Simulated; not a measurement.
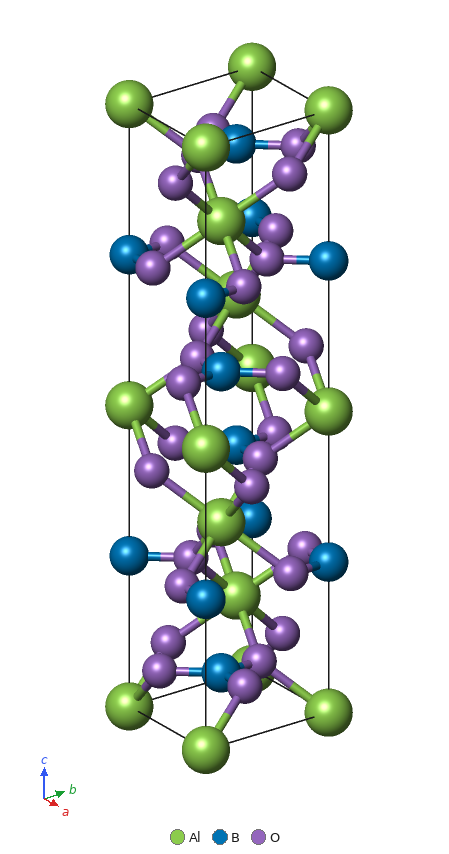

Ball-and-stick drawing of the structure, looking slightly off an axis. Atoms at the boundary of the conventional unit cell (the box) are drawn once for each face, edge or corner they touch.

AlBO$_{3}$, space group R-3c (No. 167), a = 4.465 Å, b = 4.465 Å, c = 13.752 Å, α = 90.00°, β = 90.00°, γ = 120.00°. The structure comes from a structure listed in the Materials Project. Earlier steps of the study may have refined or changed the cell and positions. The program was used for an electronic-structure calculation on it.

This one geometry was computed with an electronic-structure code (DFT, plane waves, PAW) at four levels of theory: PBE0, r2SCAN, PBE and HSE06. It was relaxed beforehand with r2SCAN.

Which level gives the highest pressure at this volume, and what does that say about its equilibrium volume?

Answer. Highest: PBE (7.0 GPa), which points to the largest equilibrium volume. Lowest, with the smallest volume: PBE0 (-1.1 GPa) and HSE06 (-1.1 GPa). Levels within 0.5 GPa of each other can't be told apart.

How does the band gap change with the level of theory?

Answer. PBE: a gap of 5.96 eV, indirect; r2SCAN: a gap of 6.85 eV, indirect; HSE06: a gap of 7.94 eV, indirect; PBE0: a gap of 8.72 eV, indirect.

Collect the results in a table.

Answer.
| level | cutoff (eV) | k-mesh of the run's cell | gap (eV) | pressure (GPa) |
| --- | --- | --- | --- | --- |
| PBE0 | 420 | 4×4×4 | 8.72 | -1.1 |
| r2SCAN | 500 | 8×8×8 | 6.85 | 0.0 |
| PBE | 420 | 8×8×8 | 5.96 | 7.0 |
| HSE06 | 420 | 4×4×4 | 7.94 | -1.1 |

Gaps are taken on the k-mesh, the band path or extra points of each run.

Wall time of the runs with 10 atoms in the input: PBE band structure, 8.8 s; r2SCAN single point, 16 s; PBE0 single point, 2.5 min; HSE06 single point, 3.1 min. They ran on 4 threads of Intel Xeon at 2.5 GHz (Skylake/Cascade Lake). Launch command: `dft run input.yaml --threads 4 --pin off --max-ram 6451MiB --backend cpu --events-out ev --progress --plain --runs-dir out`. This isn't a like-for-like benchmark. The hosts were shared, and the program was a development build.
